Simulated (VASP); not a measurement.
Input

```
  PREC = Accurate
  ENCUT = 520
  EDIFF = 1E-6
  ISMEAR = 0
  SIGMA = 0.5
  LREAL = False
  LASPH = True
  NELM = 80
  ALGO = Normal
  ISIF = 2
  LWAVE = False
  LCHARG = True
  GGA = PS
  LELF = True
  LVHAR = True
```

Command:

```sh
cat potpaw_PBE.64/Ti_sv/POTCAR potpaw_PBE.64/Al/POTCAR > POTCAR
mpirun -np 1 vasp_std > vasp.out
```

Below, planes, directions and counts refer to the conventional cell (a = 6.37 Å, b = 6.37 Å, c = 6.37 Å, α = 90.00°, β = 90.00°, γ = 90.00°).

Space group Fm-3m; a cell that goes back to a database of computed crystals (as listed there, or changed since), not necessarily the ambient phase.

The calculation used Kohn-Sham DFT of a periodic cell, PBEsol, VASP PAW PBE potentials, recommended in VASP.

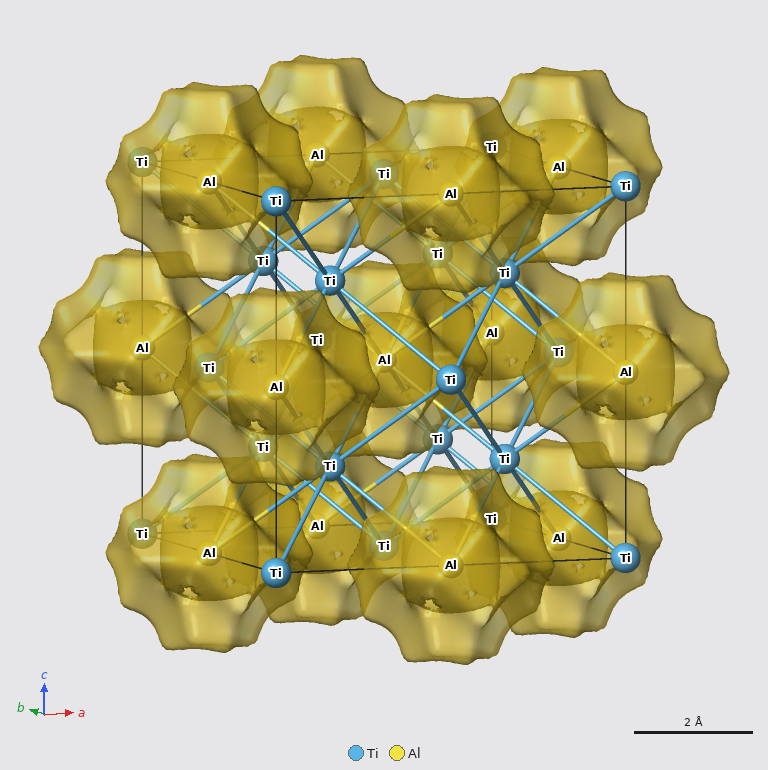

Ti3Al. Isosurface of the ELF at 0.55 (yellow), seen slightly off an axis. Only the valence region is drawn (cores and ρ < 0.01 e/Å³ removed). Sticks mark near contacts.

> Identify the bonds, lone pairs and shells in this picture.

The ELF exceeds this value in four regions wrapped around Al (the valence shell of each), counted in one cell of 16 atoms. Regions shared between cells count once.

Values along some short contacts:
Ti–Ti (2.76 Å): the ELF is about 0.20 at the midpoint; no shared electron pair shows on this line. Ti–Al (2.76 Å): the ELF is about 0.30 at the midpoint.

Timing: the PBEsol single point behind this (4 atoms in its input) took 57 s on one MPI rank of Intel Xeon 6975P-C (Granite Rapids). The host was shared with other jobs.
